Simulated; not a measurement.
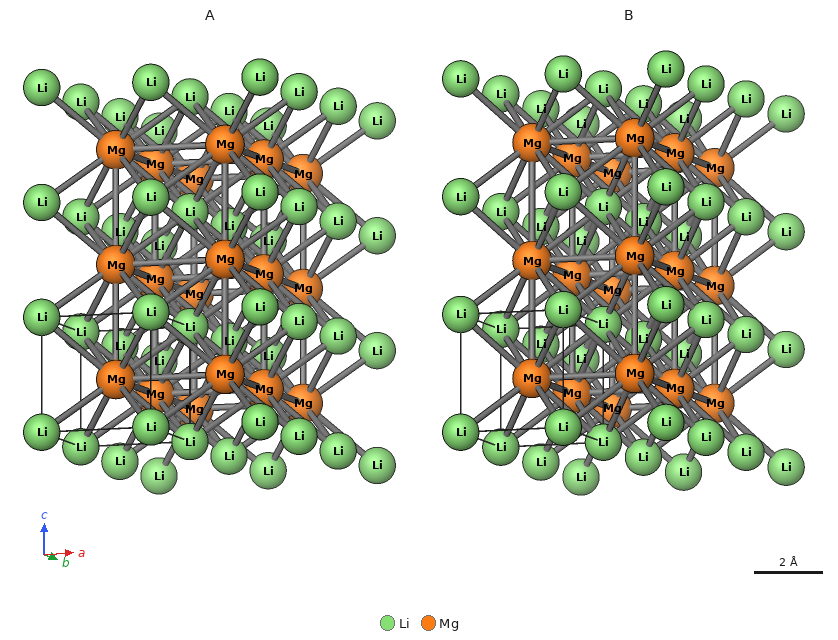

Two geometries of a crystal of LiMg (set up in Pm-3m): one is the relaxed structure, the other was perturbed away from it. A ball-and-stick model of the cell of the calculation, repeated 2 × 3 × 3 with one cell outlined, seen from a free direction.

Level of theory: DFT PBE, scalar-relativistic, plane waves, PAW. (plane-wave cutoff 420 eV; k-point mesh 12 × 12 × 12; occupations gaussian; smearing width 0.1 eV; no spin polarisation)

**Which is the distorted one, and what does the distortion cost?**

Structure B is the perturbed one. Uniaxial strain along a, −6.0 %, is applied. The b and c axes and the atoms are relaxed. The volume changes by −1.2 %, with a 3.431 → 3.225 Å (−6.0 %), b = c 3.431 → 3.518 Å (+2.5 %). The atoms keep their places relative to the cell (all moves are under 0.005 Å). Near-neighbour distances before and after: Mg–Mg 3.431 → 3.225 to 3.518 Å, Li–Mg 2.972 → 2.964 Å. The space group (tolerance 0.01 Å) goes from Pm-3m (No. 221) to P4/mmm (No. 123). The energy rises by 4.1 meV per atom. Pressure: 0.0 GPa before, 0.4 GPa after. The principal stresses (compression positive) are 1.3 GPa along a and none across it.

Wall times with 2 atoms in the input, where recorded: PBE single point, 1.1 s; PBE cell relaxation, 15 s. They ran on one thread (processor not recorded). Launch command of the longer: `dft run input.yaml --threads 1 --pin off --max-ram 1331MiB --backend cpu --events-out ev --progress --plain --runs-dir out`. This isn't a like-for-like benchmark. The program was a development build.
